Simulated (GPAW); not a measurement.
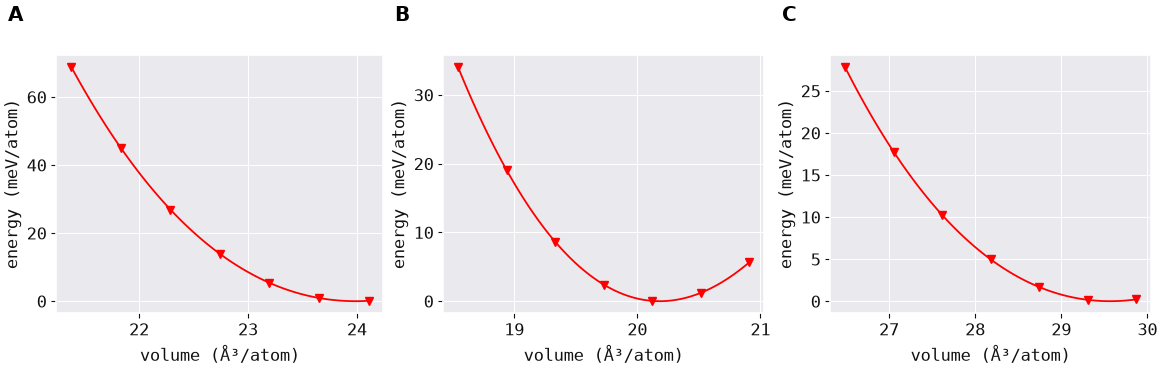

Each panel shows the energy against volume for one of these solids: GaAs, P6_3mc (No. 186); TlCl, Pm-3m (No. 221); ZnS, F-43m (No. 216).

Calculation (GPAW 26.7.0): PAW DFT in plane waves, on a grid or in atomic orbitals, no spin polarisation; energies at scaled volumes of the given cell, shape and fractions fixed, counted from the fit's minimum, third-order Birch-Murnaghan fit. Level: PBE.

**Match the panels to the solids.**

A is GaAs (energy from 0.11 meV/atom to 68.78 meV/atom, V0 23.99 Å³/atom, B0 62 GPa); B is ZnS (energy from 0.04 meV/atom to 34.04 meV/atom, V0 20.18 Å³/atom, B0 72.8 GPa); C is TlCl (energy from 0.16 meV/atom to 27.83 meV/atom, V0 29.57 Å³/atom, B0 22.2 GPa).

For GaAs, limits of the calculation: the atomic fractions, and in a volume scan the shape, are frozen while scaling, which makes layered, chain and framework solids too stiff.

For TlCl, limits of the calculation: spin-orbit coupling left out, heavy elements.

For ZnS, limits of the calculation: grid eggbox errors.

Cost: 3 timed runs behind this (PBE equation of state; inputs of 2 to 4 atoms) took 92 s to 4 min of wall time each, on one thread of Arm Neoverse V1 or Arm Neoverse V2. The hosts were shared with other jobs, which can slow a run.
